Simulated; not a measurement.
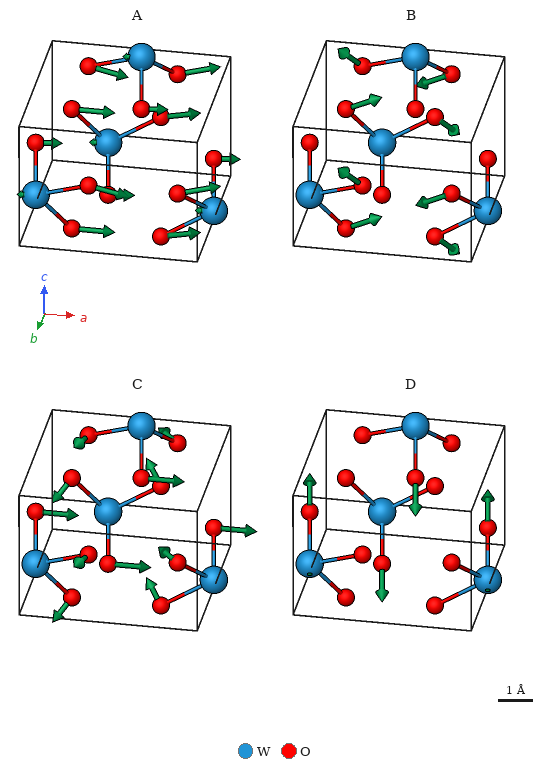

Four optical modes of a crystal of WO3 at the zone centre, in no order (one member of each degenerate set). The green arrows are the displacements of the atoms (eigenvector over the root of the mass), of arbitrary overall length and sign. Style: ball-and-stick. Shown: the cell of the calculation, from a free direction.

Method: DFT PBE, scalar-relativistic, plane waves, PAW. Set-up: plane-wave cutoff 420 eV; k-point mesh 8 × 8 × 10; occupations fixed; no spin polarisation.

Frequencies are those without the non-analytic (LO–TO) term.

Order them from the lowest to the highest frequency (imaginary ones first).

Answer. A (161i cm⁻¹), B (12i cm⁻¹), C (239 cm⁻¹), D (805 cm⁻¹). A, E_u: The kinetic energy is shared as O 81 %, W 19 %. B, A₁u: The W and O (2c) atoms stay at rest; atoms of one kind move against one another, with no net shift of their sublattice; the O–W bond lengths don't change to first order, so for these it is a bending, tilting or sliding motion. C, E_u: The W atoms hardly move; the O–W bond lengths don't change to first order, so for these it is a bending, tilting or sliding motion. D, A₁g: The O (4d) atoms stay at rest; all motion is along c; atoms of one kind move against one another, with no net shift of any sublattice; of the bonds it mainly stretches O–W, some lengthening while others shorten; the kinetic energy is shared as O 95 %, W 5 %.

Timing: the PBE phonon run behind this needed 7.1 min (wall time) on 2 threads of Intel Xeon 6975P-C (Granite Rapids), with a peak memory of 4.7 GiB. Launch command: `dft run input.yaml --threads 2 --pin off --max-ram 7168MiB --backend cpu --events-out ev --progress --plain --runs-dir out`. The host was shared with other jobs. The program was a development build.
